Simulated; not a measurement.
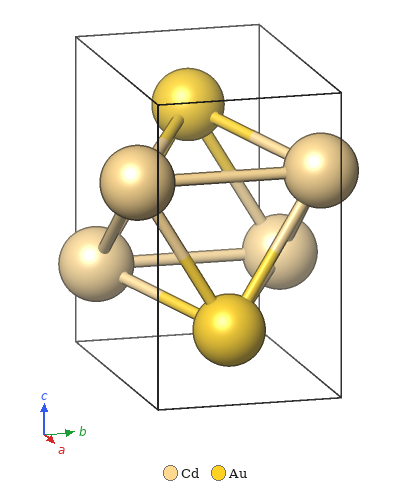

Ball-and-stick representation of a periodic structure, projected slightly off an axis. The lines enclose the conventional unit cell; boundary atoms appear with their images.

Cell constants: a = 4.710 Å, b = 2.975 Å, c = 4.896 Å, α = 90.00°, β = 90.00°, γ = 90.00°.

The bonds drawn are Au–Au up to 3.26 Å, Au–Cd up to 3.19 Å, Cd–Cd up to 3.26 Å (cut-off distances).

Q: Find the formula by counting the atoms in the cell.

A: CdAu. The cell holds 2 Cd, 2 Au, counting shared atoms by their share.

Q: Name the space group.

A: Pmma (No. 51), with Cd on 2e and Au on 2f.

Q: Describe the bonded network.

A: The bonds build a three-dimensional framework.

The model was built from a structure as deposited in the Crystallography Open Database. It was relaxed with the program, DFT PBEsol, scalar-relativistic, plane waves, PAW under a constraint or pressure on the cell, so some stress remains.

At this level of theory the run's own cell isn't at rest (compressed, at 8 GPa), so its distances can differ from those at equilibrium, the more so the softer the solid.

Timing: the run behind this (4 atoms in its input) took 2.6 min of wall time on one thread of Arm Neoverse V2, with a peak memory of 0.83 GiB. The command was `dft run input.yaml --threads 1 --pin off --max-ram 2560MiB --backend cpu --events-out ev --progress --plain --runs-dir out`. The host was shared, so the time is rough. The program was a development build.
